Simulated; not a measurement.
System ScBO3 (space group R-3c, No. 167); source of the atomic positions: the geometry relaxed with DFT PBE, scalar-relativistic, plane waves, PAW.

```cif
data_structure
_symmetry_space_group_name_H-M 'R-3c:H'
_symmetry_Int_Tables_number 167
_cell_length_a 4.7925
_cell_length_b 4.7925
_cell_length_c 15.4632
_cell_angle_alpha 90.000
_cell_angle_beta 90.000
_cell_angle_gamma 120.000
_cell_volume 307.58
loop_
_atom_site_label
_atom_site_type_symbol
_atom_site_symmetry_multiplicity
_atom_site_Wyckoff_symbol
_atom_site_fract_x
_atom_site_fract_y
_atom_site_fract_z
_atom_site_occupancy
Sc1 Sc 6 b 0.33333 0.66667 0.16667 1
B1 B 6 a 0.66667 0.33333 0.08333 1
O1 O 18 e 0.37733 0.33333 0.08333 1
```

Describe how the polyhedra about B and Sc are linked (bonds: B–O below 1.6 Å and O–Sc below 2.4 Å).

B: BO3 triangle, sharing corners with six neighbours; Sc: ScO6 octahedron, sharing corners with twelve neighbours.

They form a three-dimensional framework of corner-sharing octahedra and triangles.

Centre to centre across a shared corner: 3.05 to 3.78 Å.

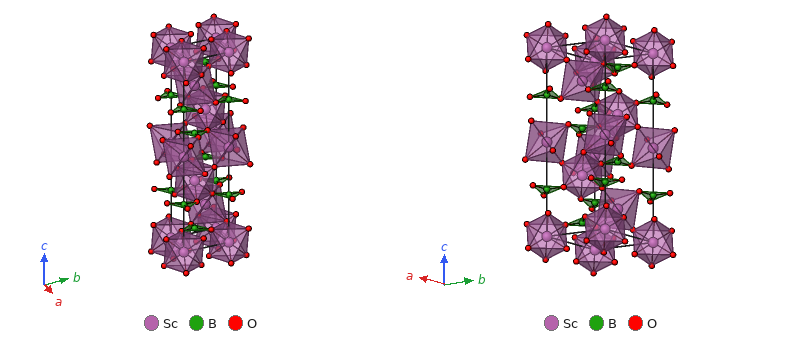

Polyhedra are drawn about B and Sc (bonds: B–O below 1.6 Å and O–Sc below 2.4 Å); other atoms are plain spheres. Two views of the same piece.

The PBE cell relaxation behind this (10 atoms in its input) took 31 s on 2 threads of Arm Neoverse V2. Launch command: `dft run input.yaml --threads 2 --pin off --max-ram 5120MiB --backend cpu --events-out ev --progress --plain --runs-dir out`. The host was shared with other jobs. The program was a development build.
